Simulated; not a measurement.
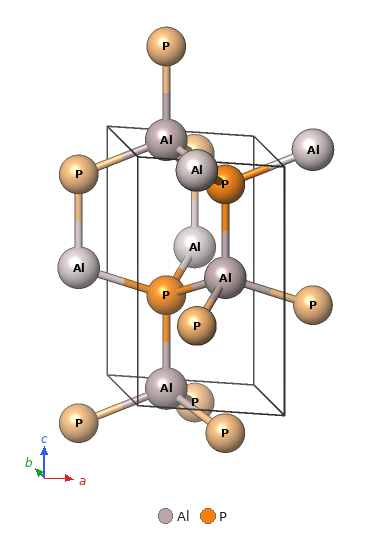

The crystal in a ball-and-stick representation, seen slightly off an axis. Lines trace the edges of the conventional unit cell. Atoms of adjacent cells appear where they bond to atoms in the box, in fainter colours.

AlP, wurtzite, space group P6_3mc (No. 186), a = 3.888 Å, b = 3.888 Å, c = 6.381 Å, α = 90.00°, β = 90.00°, γ = 120.00°. Origin of the cell: a structure listed in the Materials Project. Earlier steps of the study may have refined or changed the cell and positions. A calculation with the program used it as input.

This one geometry was computed with an electronic-structure code (DFT, plane waves, PAW) at three levels of theory: PBEsol, r2SCAN and PBE.

Question: Which level gives the highest pressure at this volume, and what does that say about its equilibrium volume?

Answer: Highest: PBE (0.0 GPa), which points to the largest equilibrium volume. Lowest, with the smallest volume: PBEsol (-1.7 GPa) and r2SCAN (-1.3 GPa). Levels within 0.5 GPa of each other can't be told apart.

Question: How does the band gap change with the level of theory?

Answer: PBEsol: a gap of 1.84 eV, indirect; PBE: a gap of 1.96 eV, indirect; r2SCAN: a gap of 2.31 eV, indirect.

Question: Collect the results in a table.

Answer:
| level | cutoff (eV) | k-mesh of the run's cell | gap (eV) | pressure (GPa) |
| --- | --- | --- | --- | --- |
| PBEsol | 420 | 9×9×4 | 1.84 | -1.7 |
| r2SCAN | 500 | 9×9×4 | 2.31 | -1.3 |
| PBE | 420 | 9×9×4 | 1.96 | 0.0 |

Gaps are taken on the k-mesh, the band path or extra points of each run.

Wall-clock times with 4 atoms in the input: PBE single point, 64 s; PBEsol single point, 72 s; r2SCAN single point, 93 s. They ran on one thread of Intel Xeon Platinum 8488C (Sapphire Rapids). Launch command: `dft run input.yaml --threads 1 --pin off --max-ram 2560MiB --backend cpu --events-out ev --progress --plain --runs-dir out`. The times give a sense of scale, and aren't a controlled comparison. The hosts were shared, so the times are rough. The program was a development build.
